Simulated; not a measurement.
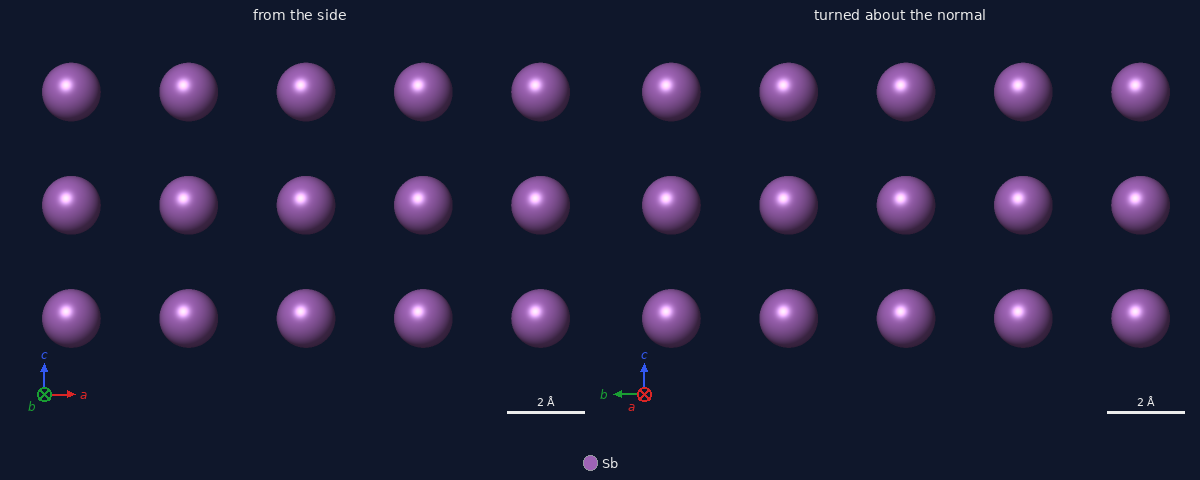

A spheres-only picture of a periodic slab, seen from the side and turned about the normal. The surface normal points up in side views; the vacuum is left out. 4×4 cells are drawn in the plane, with atoms at the edges repeated.

The cell holds 3 Sb. The slab was cut from bulk Sb (Pm-3m).

**How far apart are the outermost atoms along the normal?**

About 6 Å from the lowest to the highest atom.

**Give the sequence of planes from the top.**

Three planes: Sb / Sb / Sb.

**Which lattice plane is parallel to the surface?**

(1 0 0).

The numbers come from DFT PBEsol, scalar-relativistic, plane waves, PAW, using a kinetic-energy cutoff of 420 eV, k-points on a 9×9×1 grid, Gaussian smearing of 0.1 eV, no spin polarisation.

**Give the work function of each face.**

4.32 eV on both faces.

Provenance: a structure as deposited in the Crystallography Open Database, from which, or from its relaxed cell, a slab was cut. The atoms were relaxed in a fixed cell with DFT PBEsol, scalar-relativistic, plane waves, PAW, but for one held in place.

The PBEsol relaxation behind this (3 atoms in its input) took 18 s of wall time on one thread (processor not recorded). The program was a development build.
